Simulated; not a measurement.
Input structure:

```
In O
1.0
     5.36869    0.00000    0.00000
    -2.68435    4.64942    0.00000
     0.00000    0.00000   13.48598
In O
12 18
Cartesian
  2.6843 1.5498 2.6334
  0.0000 3.0996 4.1096
  2.6843 1.5498 6.3573
  0.0000 0.0000 4.8810
  0.0000 3.0996 7.1287
  0.0000 0.0000 8.6049
  0.0000 3.0996 10.8526
  2.6843 1.5498 9.3764
  0.0000 0.0000 11.6240
  2.6843 1.5498 13.1003
  0.0000 0.0000 1.8619
  0.0000 3.0996 0.3857
  1.5730 3.0996 5.6192
  -0.7865 4.4619 5.6192
  -0.7865 1.7374 5.6192
  3.7957 0.0000 3.3715
  3.4708 3.2872 3.3715
  0.7865 1.3623 3.3715
  1.5730 0.0000 10.1145
  4.5822 1.3623 10.1145
  1.8979 3.2872 10.1145
  1.1114 1.5498 7.8668
  3.4708 0.1876 7.8668
  3.4708 2.9121 7.8668
  4.2573 1.5498 1.1238
  1.8979 2.9121 1.1238
  1.8979 0.1876 1.1238
  -1.5730 3.0996 12.3622
  0.7865 1.7374 12.3622
  0.7865 4.4619 12.3622
```

What crystal do these data define?

The stoichiometry is In2O3. Its lattice is rhombohedral (trigonal R), its space group R-3c (No. 167). This arrangement goes by the name corundum. Cell content 12 In, 18 O; Z = 6. Each In atom has six O at 2.04 to 2.18 Å around it. Each O has four In at 2.04 to 2.18 Å. Some metal-metal contacts may not be counted. The bonds build a three-dimensional framework.

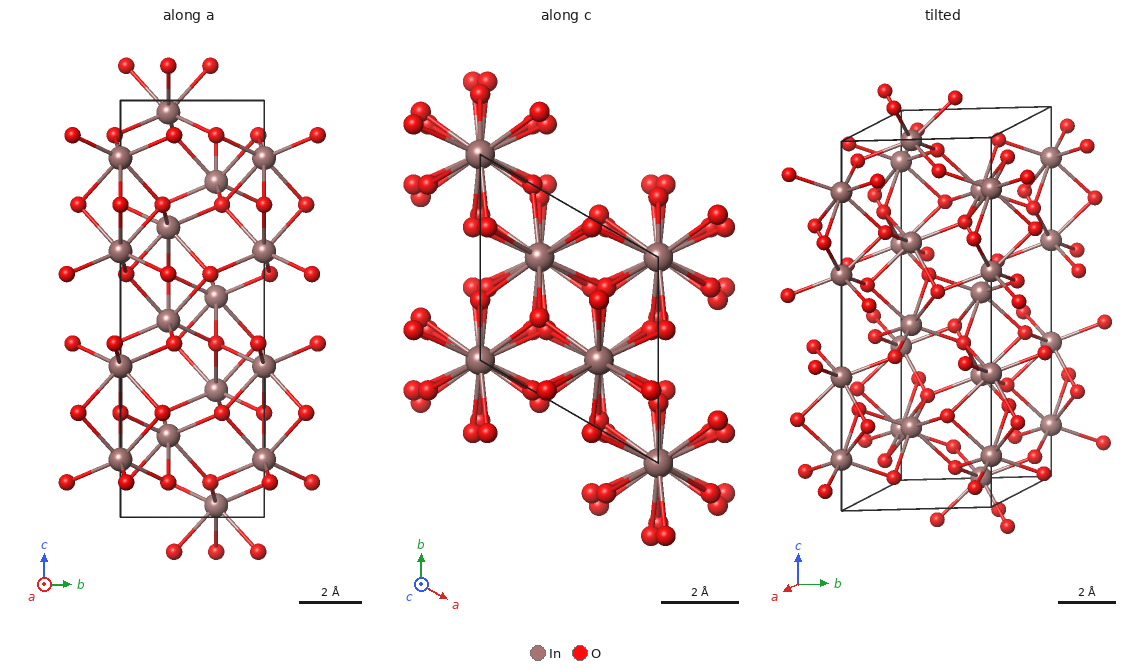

The crystal in a ball-and-stick representation, seen along the a axis, along the c axis and slightly off an axis. The wireframe shows the conventional unit cell. A few atoms beyond the faces are included.

Origin of the cell: a structure based on an entry of the Crystallography Open Database. It was relaxed at fixed volume with the program, DFT r2SCAN, scalar-relativistic, plane waves, PAW.

At this level of theory the run's own cell isn't at rest (compressed, at 28 GPa), so its distances can differ from those at equilibrium, the more so the softer the solid.

Timing: the r2SCAN fixed-volume relaxation behind this (10 atoms in its input) took 22 s on 2 threads of AMD EPYC 9R45 (Zen 5), with a peak memory of 0.98 GiB. Launch command: `dft run input.yaml --threads 2 --pin off --max-ram 5120MiB --backend cpu --events-out ev --progress --plain --runs-dir out`. The host was shared, so the time is rough. The program was a development build.
